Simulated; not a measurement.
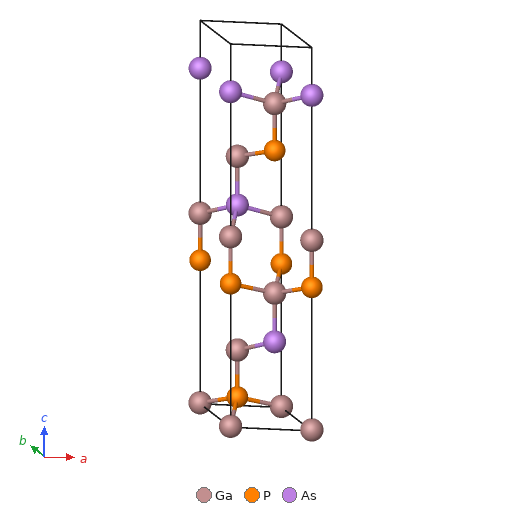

System: Ga₂AsP, space group R3m (No. 160). The picture shows the conventional cell.

Input of the run:
```
crystal:
  lattice:
    - [1.8944713428, 1.0937735398, 6.1932055639]
    - [-1.8944713428, 1.0937735398, 6.1932055639]
    - [0.0, -2.1875470795, 6.1932055639]
  atoms:
    - { symbol: Ga, position: [0.9973261318, 0.9973261318, 0.9973261318] }
    - { symbol: Ga, position: [0.5027691486, 0.5027691486, 0.5027691486] }
    - { symbol: P, position: [0.6254233788, 0.6254233788, 0.6254233788] }
    - { symbol: As, position: [0.124481331, 0.124481331, 0.124481331] }
basis:
  ecutwfc: 420
kpoints:
  mp_grid: { grid: [12, 12, 12] }
hamiltonian:
  xc: pbesol
scf:
  occupations: { method: fixed }
output:
  eigenvalues: true
phonons:
  method: dfpt
  dielectric: true
  rigid_motions: translations
  eigenvectors: true
```

Launched with:
```bash
dft run input.yaml --threads 2 --pin off --max-ram 6144MiB --backend cpu --events-out ev --progress --plain --runs-dir out
```

Method: infrared-active and silent optical phonons at the zone centre of an insulator with atoms at rest in the given cell, intensity summed over the level, zero macroscopic field, imaginary frequencies are negative; PAW. Level: PBEsol, no spin polarisation.

```json
{"setting": "wave cutoff", "value": "420 eV"}
{"setting": "k mesh", "value": "12×12×12"}
{"setting": "occupations", "value": "fixed"}
{"setting": "pressure", "value": "10 GPa"}
```

Predict the infrared spectrum of the zone-centre phonons.

The strongest infrared line is at 391.2 cm⁻¹, followed by 398.2 (53 % of it), 306.4 (48 % of it) and 289.1 (22 % of it).

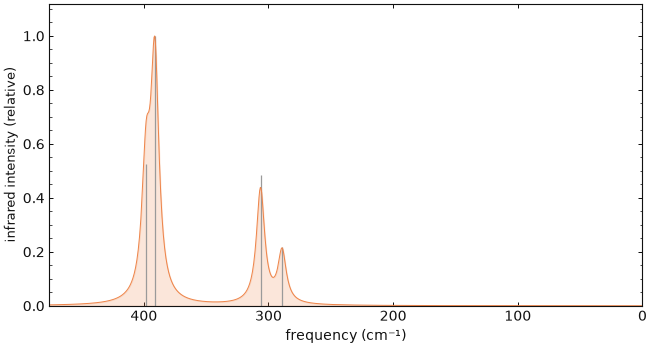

Lines are broadened by Lorentzians of 8 cm⁻¹ full width; the spectrum is scaled to its strongest line. These are zero-field (TO) frequencies; inactive modes don't show.

Note: response not fully shown to be converged on the k mesh.

Cost: a run of the PBEsol phonon calculation behind this took 17 min of wall time on 2 threads of Arm Neoverse V2, with a peak memory of 4.4 GiB. The host was shared, and the program was a development build.
